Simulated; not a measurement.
**Run report: CoP₈, single-point calculation (part 2 of 2)**

Continued. System: CoP₈ (slab, 9 atoms in the cell). Method: DFT, PBE, dispersion d3bj, plane waves, PAW, spin-polarised; cutoff 420 eV, 9×7×1 k-mesh, Gaussian smearing of 0.1 eV, collinear spins. The structure derives from an entry of the Crystallography Open Database. Some settings of this run were made unusual or wrong on purpose.

Geometry of the input (Å; fractional positions):
```
3.3225  0.0000  0.0000
0.0000  4.1669  0.0000
0.0000  0.0000  26.2641
P  0.5000  0.9281  0.3236
P  0.0000  0.5719  0.3236
P  0.5000  0.0719  0.4062
P  0.0000  0.4281  0.4062
P  -0.0000  0.9278  0.5172
P  0.5000  0.5722  0.5172
P  0.0031  0.0722  0.6010
P  0.4969  0.4278  0.6010
Co 0.2500  0.7500  0.6524
```

Log, continued:
```
SCF iter   1: F=—  HF=-11171.549712 eV  |F-HF|=—  |Δ(HF+E_count)|=         —  Δρ=4.34e-2 (↑3.27e-2 ↓4.34e-2)  dr2=4.30e0  dr2_m=4.10e0  M=1.168 μB ∫|m|=1.621 μB  β_m=0.49  ethr=3.10e-3  p=-0.000 e·Å  D=-4.64e-7 V/Å  ΔV_dip=0.00 eV  dr2_dipole=4.88e-2  V_vac-E_F(+/−)=5.50/5.50 eV  ⟨swp⟩=11.4  Hψ=15922  notcnv=0
Mixer restart at iter 1: flushing history
efield: sawtooth ramp at fractional position 0.9680 (placed from the atoms, in the widest stretch of the axis that holds none; the zero of the levels goes with the place), width 0.0400; the density the first Hamiltonian is built on has a dipole p = -0.000 e·Å; the dipole correction subtracts the counter field D = -4.64e-7 V/Å, which shifts the + side's vacuum level by +0.00 eV against the − side's; the planar-averaged density in the ramp window peaks in size at 3.3e-6 e/Å³
preconditioner: auto → LDOS  [metal: Δε(μ)=0.022 eV  Ē_g=8.298 eV  σ=0.100 eV  W_gap=0.13  n_scr=48 (ndim 8)  ℏωp=13.6 eV  f_vac=0.523  D(μ)=2.31/eV (n_scr^D=8)]
spin=Collinear: LDOS preconditioning applied to the charge; magnetization (m = ρ↑ − ρ↓) channel mixes plain (no charge-response kernel on spin).
SCF iter   2: F=—  HF=-11171.836593 eV  |F-HF|=—  |Δ(HF+E_count)|=   2.87e-1  Δρ=2.40e-2 (↑2.13e-2 ↓2.40e-2)  dr2=1.40e0  dr2_m=1.40e0  M=1.092 μB ∫|m|=1.530 μB  β_m=0.54  ethr=3.10e-3  p=0.018 e·Å  D=9.06e-3 V/Å  ΔV_dip=-0.24 eV  dr2_dipole=3.16e-2  V_vac-E_F(+/−)=4.78/5.02 eV  ⟨swp⟩=2.6  Hψ=4199  notcnv=0  defer=199
density mixer auto → msr1: a metal under ldos (density of states about μ 0.79 of a free-electron gas's, 48 screened modes)
SCF iter   3: F=—  HF=-11172.540899 eV  |F-HF|=—  |Δ(HF+E_count)|=   7.04e-1  Δρ=3.15e-3 (↑2.41e-3 ↓3.15e-3)  dr2=5.70e-2  dr2_m=1.53e-2  M=0.972 μB ∫|m|=1.292 μB  β_m=0.73  ethr=2.46e-3  p=0.060 e·Å  D=2.99e-2 V/Å  ΔV_dip=-0.78 eV  dr2_dipole=6.59e-5  V_vac-E_F(+/−)=3.87/4.65 eV  ⟨swp⟩=3.1  Hψ=4668  notcnv=0  defer=206
SCF iter   4: F=—  HF=-11172.767450 eV  |F-HF|=—  |Δ(HF+E_count)|=   2.27e-1  Δρ=3.93e-3 (↑3.93e-3 ↓2.41e-3)  dr2=6.17e-1  dr2_m=3.63e-3  M=0.952 μB ∫|m|=1.195 μB  β_m=0.73  ethr=9.99e-5  p=0.003 e·Å  D=1.43e-3 V/Å  ΔV_dip=-0.04 eV  dr2_dipole=6.68e-2  V_vac-E_F(+/−)=3.89/3.92 eV  ⟨swp⟩=3.2  Hψ=6099  notcnv=0  defer=216
SCF iter   5: F=—  HF=-11172.699898 eV  |F-HF|=—  |Δ(HF+E_count)|=   6.76e-2  Δρ=1.85e-3 (↑1.85e-3 ↓1.05e-3)  dr2=1.60e-1  dr2_m=1.37e-3  M=0.946 μB ∫|m|=1.175 μB  β_m=0.60  ethr=9.99e-5  p=0.074 e·Å  D=3.66e-2 V/Å  ΔV_dip=-0.96 eV  dr2_dipole=2.26e-2  V_vac-E_F(+/−)=3.84/4.80 eV  ⟨swp⟩=3.6  Hψ=5063  notcnv=0  defer=216
SCF iter   6: F=—  HF=-11172.682344 eV  |F-HF|=—  |Δ(HF+E_count)|=   1.76e-2  Δρ=9.30e-4 (↑3.19e-4 ↓9.30e-4)  dr2=5.80e-3  dr2_m=7.56e-4  M=0.950 μB ∫|m|=1.161 μB  β_m=0.63  ethr=9.99e-5  p=0.056 e·Å  D=2.78e-2 V/Å  ΔV_dip=-0.73 eV  dr2_dipole=4.10e-5  V_vac-E_F(+/−)=3.83/4.56 eV  ⟨swp⟩=2.1  Hψ=3660  notcnv=0  defer=204
SCF iter   7: F=—  HF=-11172.682456 eV  |F-HF|=—  |Δ(HF+E_count)|=   1.12e-4  Δρ=2.90e-4 (↑2.90e-4 ↓2.60e-4)  dr2=1.23e-3  dr2_m=1.84e-4  M=0.950 μB ∫|m|=1.150 μB  β_m=0.62  ethr=1.02e-5  p=0.058 e·Å  D=2.86e-2 V/Å  ΔV_dip=-0.75 eV  dr2_dipole=3.01e-4  V_vac-E_F(+/−)=3.80/4.55 eV  ⟨swp⟩=2.3  Hψ=3897  notcnv=0  defer=185
SCF iter   8: F=—  HF=-11172.682541 eV  |F-HF|=—  |Δ(HF+E_count)|=   8.54e-5  Δρ=1.88e-4 (↑1.18e-4 ↓1.88e-4)  dr2=1.03e-4  dr2_m=6.66e-5  M=0.949 μB ∫|m|=1.144 μB  β_m=0.65  ethr=2.16e-6  p=0.056 e·Å  D=2.78e-2 V/Å  ΔV_dip=-0.73 eV  dr2_dipole=3.50e-6  V_vac-E_F(+/−)=3.80/4.53 eV  ⟨swp⟩=2.0  Hψ=3575  notcnv=0  defer=185
SCF iter   9: F=—  HF=-11172.682594 eV  |F-HF|=—  |Δ(HF+E_count)|=   5.28e-5  Δρ=5.18e-5 (↑5.18e-5 ↓4.76e-5)  dr2=4.58e-5  dr2_m=4.67e-6  M=0.950 μB ∫|m|=1.141 μB  β_m=0.61  ethr=1.80e-7  p=0.056 e·Å  D=2.80e-2 V/Å  ΔV_dip=-0.74 eV  dr2_dipole=5.80e-6  V_vac-E_F(+/−)=3.80/4.53 eV  ⟨swp⟩=3.2  Hψ=4988  notcnv=0  defer=185
SCF iter  10: F=—  HF=-11172.682622 eV  |F-HF|=—  |Δ(HF+E_count)|=   2.80e-5  Δρ=1.68e-5 (↑1.37e-5 ↓1.68e-5)  dr2=3.16e-6  dr2_m=5.11e-7  M=0.950 μB ∫|m|=1.140 μB  β_m=0.61  ethr=8.04e-8  p=0.056 e·Å  D=2.78e-2 V/Å  ΔV_dip=-0.73 eV  dr2_dipole=8.69e-9  V_vac-E_F(+/−)=3.80/4.53 eV  ⟨swp⟩=2.0  Hψ=3583  notcnv=0  defer=184
SCF iter  11: F=—  HF=-11172.682629 eV  |F-HF|=—  |Δ(HF+E_count)|=   6.30e-6  Δρ=9.35e-6 (↑9.35e-6 ↓7.52e-6)  dr2=5.84e-7  dr2_m=1.66e-7  M=0.950 μB ∫|m|=1.140 μB  β_m=0.63  ethr=5.54e-9  p=0.056 e·Å  D=2.78e-2 V/Å  ΔV_dip=-0.73 eV  dr2_dipole=4.61e-8  V_vac-E_F(+/−)=3.80/4.53 eV  ⟨swp⟩=2.7  Hψ=4396  notcnv=0  defer=184
SCF iter  12: F=—  HF=-11172.682631 eV  |F-HF|=—  |Δ(HF+E_count)|=   1.98e-6  Δρ=4.69e-6 (↑3.31e-6 ↓4.69e-6)  dr2=9.16e-8  dr2_m=3.55e-8  M=0.950 μB ∫|m|=1.140 μB  β_m=0.68  ethr=1.02e-9  p=0.056 e·Å  D=2.78e-2 V/Å  ΔV_dip=-0.73 eV  dr2_dipole=1.45e-10  V_vac-E_F(+/−)=3.80/4.53 eV  ⟨swp⟩=2.7  Hψ=4532  notcnv=0  defer=184
SCF iter  13: F=—  HF=-11172.682631 eV  |F-HF|=—  |Δ(HF+E_count)|=   2.89e-7  Δρ=1.79e-6 (↑1.51e-6 ↓1.79e-6)  dr2=1.84e-8  dr2_m=6.79e-9  M=0.950 μB ∫|m|=1.140 μB  β_m=0.68  ethr=1.61e-10  p=0.056 e·Å  D=2.78e-2 V/Å  ΔV_dip=-0.73 eV  dr2_dipole=2.07e-10  V_vac-E_F(+/−)=3.80/4.53 eV  ⟨swp⟩=2.5  Hψ=4138  notcnv=0  defer=184
SCF iter  14: F=—  HF=-11172.682631 eV  |F-HF|=—  |Δ(HF+E_count)|=   5.51e-8  Δρ=6.23e-7 (↑4.26e-7 ↓6.23e-7)  dr2=8.26e-9  dr2_m=6.30e-10  M=0.950 μB ∫|m|=1.139 μB  β_m=0.65  ethr=3.23e-11  p=0.056 e·Å  D=2.78e-2 V/Å  ΔV_dip=-0.73 eV  dr2_dipole=2.11e-9  V_vac-E_F(+/−)=3.80/4.53 eV  ⟨swp⟩=2.8  Hψ=4394  notcnv=0  defer=184
SCF iter  15: F=—  HF=-11172.682631 eV  |F-HF|=—  |Δ(HF+E_count)|=  7.28e-12  Δρ=3.72e-7 (↑3.72e-7 ↓3.70e-7)  dr2=1.14e-8  dr2_m=1.33e-10  M=0.950 μB ∫|m|=1.139 μB  β_m=0.50  ethr=1.45e-11  p=0.056 e·Å  D=2.78e-2 V/Å  ΔV_dip=-0.73 eV  dr2_dipole=1.84e-9  V_vac-E_F(+/−)=3.80/4.53 eV  ⟨swp⟩=2.2  Hψ=3534  notcnv=0  defer=184
SCF iter  16: F=—  HF=-11172.682631 eV  |F-HF|=—  |Δ(HF+E_count)|=  3.27e-11  Δρ=2.09e-7 (↑1.64e-7 ↓2.09e-7)  dr2=1.79e-9  dr2_m=6.37e-11  M=0.950 μB ∫|m|=1.139 μB  β_m=0.75  ethr=1.45e-11  p=0.056 e·Å  D=2.78e-2 V/Å  ΔV_dip=-0.73 eV  dr2_dipole=2.03e-10  V_vac-E_F(+/−)=3.80/4.53 eV  ⟨swp⟩=2.0  Hψ=2704  notcnv=0  defer=184
SCF iter  17: F=—  HF=-11172.682631 eV  |F-HF|=—  |Δ(HF+E_count)|=   2.54e-9  Δρ=9.05e-8 (↑9.05e-8 ↓7.58e-8)  dr2=1.31e-10  dr2_m=7.54e-12  M=0.950 μB ∫|m|=1.139 μB  β_m=0.65  ethr=3.14e-12  p=0.056 e·Å  D=2.78e-2 V/Å  ΔV_dip=-0.73 eV  dr2_dipole=3.32e-11  V_vac-E_F(+/−)=3.80/4.53 eV  ⟨swp⟩=2.1  Hψ=3208  notcnv=0  defer=184
SCF iter  18: F=—  HF=-11172.682631 eV  |F-HF|=—  |Δ(HF+E_count)|=  1.80e-10  Δρ=3.90e-8 (↑2.24e-8 ↓3.90e-8)  dr2=2.30e-11  dr2_m=1.85e-12  M=0.950 μB ∫|m|=1.139 μB  β_m=0.57  ethr=2.29e-13 (applied; sched 1.00e-12)  p=0.056 e·Å  D=2.78e-2 V/Å  ΔV_dip=-0.73 eV  dr2_dipole=2.16e-12  V_vac-E_F(+/−)=3.80/4.53 eV  ⟨swp⟩=2.2  Hψ=4155  notcnv=0  defer=187
SCF iter  19: F=—  HF=-11172.682631 eV  |F-HF|=—  |Δ(HF+E_count)|=  2.36e-11  Δρ=1.68e-8 (↑1.40e-8 ↓1.68e-8)  dr2=2.80e-12  dr2_m=6.43e-13  M=0.950 μB ∫|m|=1.139 μB  β_m=0.61  ethr=4.03e-14 (applied; sched 1.00e-12)  p=0.056 e·Å  D=2.78e-2 V/Å  ΔV_dip=-0.73 eV  dr2_dipole=7.97e-13  V_vac-E_F(+/−)=3.80/4.53 eV  ⟨swp⟩=2.0  Hψ=3838  notcnv=0  defer=187
SCF iter  20: F=—  HF=-11172.682631 eV  |F-HF|=—  |Δ(HF+E_count)|=  4.55e-11  Δρ=8.83e-9 (↑4.60e-9 ↓8.83e-9)  dr2=8.85e-13  dr2_m=6.42e-14  M=0.950 μB ∫|m|=1.139 μB  β_m=0.57  ethr=4.91e-15 (applied; sched 1.00e-12)  p=0.056 e·Å  D=2.78e-2 V/Å  ΔV_dip=-0.73 eV  dr2_dipole=2.19e-13  V_vac-E_F(+/−)=3.80/4.53 eV  ⟨swp⟩=2.1  Hψ=4115  notcnv=0  defer=187
SCF iter  21: F=—  HF=-11172.682631 eV  |F-HF|=—  |Δ(HF+E_count)|=  3.46e-11  Δρ=2.82e-9 (↑2.03e-9 ↓2.82e-9)  dr2=5.69e-14  dr2_m=1.58e-14  M=0.950 μB ∫|m|=1.139 μB  β_m=0.57  ethr=1.55e-15 (applied; sched 1.00e-12)  p=0.056 e·Å  D=2.78e-2 V/Å  ΔV_dip=-0.73 eV  dr2_dipole=2.30e-15  V_vac-E_F(+/−)=3.80/4.53 eV  ⟨swp⟩=2.1  Hψ=3727  notcnv=0  defer=187
SCF iter  22: F=—  HF=-11172.682631 eV  |F-HF|=—  |Δ(HF+E_count)|=  2.00e-11  Δρ=1.69e-9 (↑1.39e-9 ↓1.69e-9)  dr2=2.79e-14  dr2_m=6.30e-15  M=0.950 μB ∫|m|=1.139 μB  β_m=0.54  ethr=9.98e-17 (applied; sched 1.00e-12)  p=0.056 e·Å  D=2.78e-2 V/Å  ΔV_dip=-0.73 eV  dr2_dipole=4.03e-15  V_vac-E_F(+/−)=3.80/4.53 eV  ⟨swp⟩=3.0  Hψ=4855  notcnv=0  defer=187
SCF iter  23: F=—  HF=-11172.682631 eV  |F-HF|=—  |Δ(HF+E_count)|=  7.28e-12  Δρ=1.26e-9 (↑4.77e-10 ↓1.26e-9)  dr2=5.67e-15  dr2_m=1.81e-15  M=0.950 μB ∫|m|=1.139 μB  β_m=0.62  ethr=4.89e-17 (applied; sched 1.00e-12)  p=0.056 e·Å  D=2.78e-2 V/Å  ΔV_dip=-0.73 eV  dr2_dipole=8.84e-16  V_vac-E_F(+/−)=3.80/4.53 eV  ⟨swp⟩=2.1  Hψ=4345  notcnv=0  defer=187
SCF iter  24: F=—  HF=-11172.682631 eV  |F-HF|=—  |Δ(HF+E_count)|=  1.82e-12  Δρ=4.01e-10 (↑4.01e-10 ↓2.44e-10)  dr2=1.42e-15  dr2_m=2.12e-16  M=0.950 μB ∫|m|=1.139 μB  β_m=0.58  ethr=9.94e-18 (applied; sched 1.00e-12)  p=0.056 e·Å  D=2.78e-2 V/Å  ΔV_dip=-0.73 eV  dr2_dipole=8.21e-17  V_vac-E_F(+/−)=3.80/4.53 eV  ⟨swp⟩=3.0  Hψ=5607  notcnv=0  defer=187
SCF iter  25: F=—  HF=-11172.682631 eV  |F-HF|=—  |Δ(HF+E_count)|=  1.09e-11  Δρ=1.14e-10 (↑9.74e-11 ↓1.14e-10)  dr2=2.25e-16  dr2_m=1.45e-17  M=0.950 μB ∫|m|=1.139 μB  β_m=0.55  ethr=2.48e-18 (applied; sched 1.00e-12)  p=0.056 e·Å  D=2.78e-2 V/Å  ΔV_dip=-0.73 eV  dr2_dipole=3.34e-17  V_vac-E_F(+/−)=3.80/4.53 eV  ⟨swp⟩=3.0  Hψ=5600  notcnv=0  defer=187
SCF iter  26: F=—  HF=-11172.682631 eV  |F-HF|=—  |Δ(HF+E_count)|=  7.28e-12  Δρ=4.77e-11 (↑3.28e-11 ↓4.77e-11)  dr2=3.25e-17  dr2_m=3.84e-18  M=0.950 μB ∫|m|=1.139 μB  β_m=0.58  ethr=9.19e-19 (applied; sched 1.00e-12)  p=0.056 e·Å  D=2.78e-2 V/Å  ΔV_dip=-0.73 eV  dr2_dipole=4.06e-18  V_vac-E_F(+/−)=3.80/4.53 eV  ⟨swp⟩=2.0  Hψ=4334  notcnv=0  defer=187
SCF iter  27: F=-11172.682631 eV  HF=-11172.682631 eV  |F-HF|=1.82e-12  |Δ(HF+E_count)|=  2.00e-11  Δρ=5.08e-11 (↑1.46e-11 ↓5.08e-11)  dr2=1.57e-17  dr2_m=2.37e-18  M=0.950 μB ∫|m|=1.139 μB  ethr=1.00e-12  p=0.056 e·Å  D=2.78e-2 V/Å  ΔV_dip=-0.73 eV  dr2_dipole=1.42e-18  V_vac-E_F(+/−)=3.80/4.53 eV  ⟨swp⟩=12.3  Hψ=11633  notcnv=0
SCF 1 converged in 27 iterations: F = -11172.682631 eV  dr2 = 1.57e-17
  greatest PAW one-centre occupation: 1.002 electrons in one spin orbital (limit 2), on the Co atom at site 8 (counted from 0), in its partial waves of l = 1
```

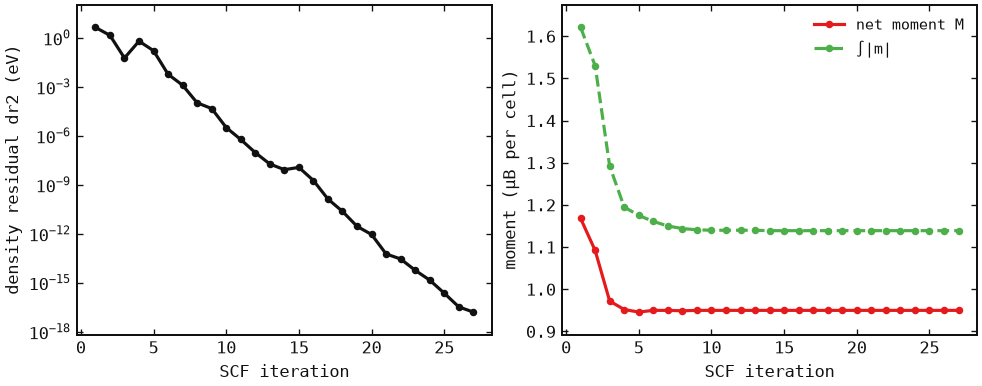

Convergence of the self-consistent field: density residual dr2 and magnetic moment against the SCF iteration. The residual comes down, with one marked jump up, by a factor of about 10, at step 4. The net moment goes from 1.2 to 0.9 μB per cell.

```
SCF converged after 27 iterations
Magnetization: 0.9503 μB (28.9751 up, 28.0249 down)
Absolute magnetization: 1.1410 μB (∫|ρ↑−ρ↓|, with the PAW one-centre terms)
Spin contamination: 0.0544 ħ² per cell (⟨S²⟩ above its minimum at these occupations)
Per-site moments (μB) at R_I (Å): [(-0.00098912503055048, 0.9189292853982434), (-0.0009891250305505783, 0.9189292853982434), (-0.0014275585904785539, 0.9189292853982434), (-0.0014275585904784654, 0.9189292853982434), (0.004522038668590004, 0.9182387075022723), (0.004522038668589907, 0.9182387075022723), (-0.0003058519815186436, 0.8550484569496316), (-0.00030585198151871824, 0.8550484569496316), (0.8820715502494905, 0.8550484569496316)]
Free energy (F): -11172.682631 eV
Harris-Foulkes:  -11172.682631 eV  (|F-HF|=1.82e-12)
Internal energy: -11172.678583 eV  (E = F + TS)
E sigma→0 (E₀):  -11172.680607 eV
Entropy (-TS):   -0.004047 eV (-0.450 meV/atom)
Fermi energy:    1.424457 eV
Dipole field:    D = 0.027779 V/Å  (p = 0.055821 e·Å, saw-weighted, corrected)
Work function:   Φ+ = 3.7996 eV   Φ− = 4.5292 eV
Levels:          The Fermi level and band energies are counted from a zero that moves with the ramp; work functions are not
--- Per-component energies (eV) ---
  E_band       = -736.834809
  E_kinetic    = 1021.741301
  E_local      = -35796.573765  (includes V_loc(G=0)·N_el)
  E_nonlocal   = 735.696132
  E_hartree    = 17278.393912
  E_xc         = -649.660839
  E_vxc        = -689.661413  (∫ρ·V_xc dr)
  E_paw        = -6077.933953  (= ΣΔE_a)
  E_vpaw       = -563.546376  (= ΣTr[D̂ρ^β])
  E_aug_tail   = 0.000105  (compensation charges beyond the density's cutoff)
  E_efield     = 0.000775  (sawtooth field / dipole correction)
  E_vefield    = -1.278617  (∫n·V_field dr)
  E_ewald      = 12318.699409
  E_disp       = -3.041662  (pairwise vdW)
  E_smearing   = -0.004047  (= −TS)
  E_closure    = 0.000000  (closes the sum)
  Σ components = -11172.682631   (vs F -11172.682631, Δ=0.00e0)
--- Forces (eV/Å), atoms counted from 1 ---
  atom   1  P      0.00667715    -0.08254134     0.03469372
  atom   2  P     -0.00667715     0.08254134     0.03469372
  atom   3  P     -0.00175178    -0.03032207    -0.03460636
  atom   4  P      0.00175178     0.03032207    -0.03460636
  atom   5  P      0.00635144    -0.00949922     0.00507118
  atom   6  P     -0.00635144     0.00949922     0.00507118
  atom   7  P     -0.00545586    -0.00128976    -0.00346439
  atom   8  P      0.00545586     0.00128976    -0.00346439
  atom   9  Co     0.00000000     0.00000000    -0.00338584
  max |Σ_I F_I| component: 2.46e-6 eV/Å
--- Band table (eV; the first three rows and the last of 64) ---
  k-point 0 ↑: bands = ["-93.3593", "-56.7749", "-56.6975", "-56.6486", "-14.4066", "-14.2104", "-11.9390", "-11.3870", "-7.6655", "-7.4778", "-5.5818", "-4.8760", "-4.2921", "-4.2700", "-3.6760", "-3.1205", "-2.9316", "-2.6435", "-1.9605", "-1.3968", "-1.2676", "-0.8015", "-0.5199", "-0.3814", "-0.0336", "0.1207", "0.4740", "1.0208", "1.2013", "1.6896", "2.1489", "2.2830", "2.6173", "3.2407", "3.5806", "3.8915", "4.8073", "4.9609", "5.1566"]
  k-point 1 ↑: bands = ["-93.3593", "-56.7749", "-56.6976", "-56.6486", "-14.2727", "-14.0800", "-11.9373", "-11.4640", "-8.1391", "-7.8784", "-5.7336", "-5.3780", "-4.4434", "-3.8665", "-3.2644", "-3.0094", "-2.8219", "-2.5369", "-1.6025", "-1.3705", "-0.8325", "-0.7153", "-0.4625", "-0.1223", "-0.0457", "0.0913", "0.4896", "0.5428", "0.9750", "1.7066", "2.4671", "2.6790", "2.7355", "3.4574", "3.6428", "3.7948", "4.4732", "4.5515", "5.3648"]
  k-point 2 ↑: bands = ["-93.3594", "-56.7749", "-56.6976", "-56.6487", "-13.8814", "-13.7012", "-12.0629", "-11.8082", "-8.7485", "-8.2507", "-6.8647", "-6.1836", "-4.4508", "-3.1279", "-2.6225", "-2.3745", "-2.2324", "-1.9823", "-1.7369", "-1.2840", "-0.9757", "-0.6054", "-0.3716", "-0.3584", "-0.2189", "0.1772", "0.6044", "0.9811", "1.2279", "2.0186", "2.7797", "2.9737", "3.0394", "3.2440", "3.5872", "3.9449", "4.0536", "4.6664", "4.8569"]
  k-point 31 ↓: bands = ["-92.2870", "-55.7963", "-55.7832", "-55.3990", "-12.0111", "-11.8373", "-10.8439", "-10.7064", "-9.5252", "-9.0029", "-8.2275", "-7.7653", "-4.4206", "-4.1257", "-3.9131", "-3.5583", "-3.4301", "-2.8214", "-2.2527", "-2.0606", "-1.5397", "-1.4087", "-0.8066", "-0.4127", "0.1943", "0.3219", "0.8311", "1.1500", "2.0098", "2.1732", "2.3340", "2.5901", "2.6464", "3.2532", "3.6979", "3.7613", "4.1773", "4.4401", "4.6040"]
```

What the run reported:

| quantity | value |
| --- | --- |
| outcome | converged |
| electrons treated | 57 |
| free energy | −11172.6826 eV |
| Fermi energy | 1.424 eV |
| gap on the k-point mesh | none (metallic) |
| net moment of the cell | 0.95 μB |
| integrated absolute moment | 1.14 μB |
| largest force (length of the vector) | 0.090 eV/Å |
| wall time | 90 s (CPU time 3 min) |
| peak memory | 0.97 GiB |

Remarks:

This input holds a deliberate fault: an extremely tight threshold (`scf.convergence.dr2_threshold`). The threshold was met all the same, at the cost of more iterations.

Hardware used: 2 threads of Arm Neoverse V2. The host was shared with other jobs. The program was a development build.
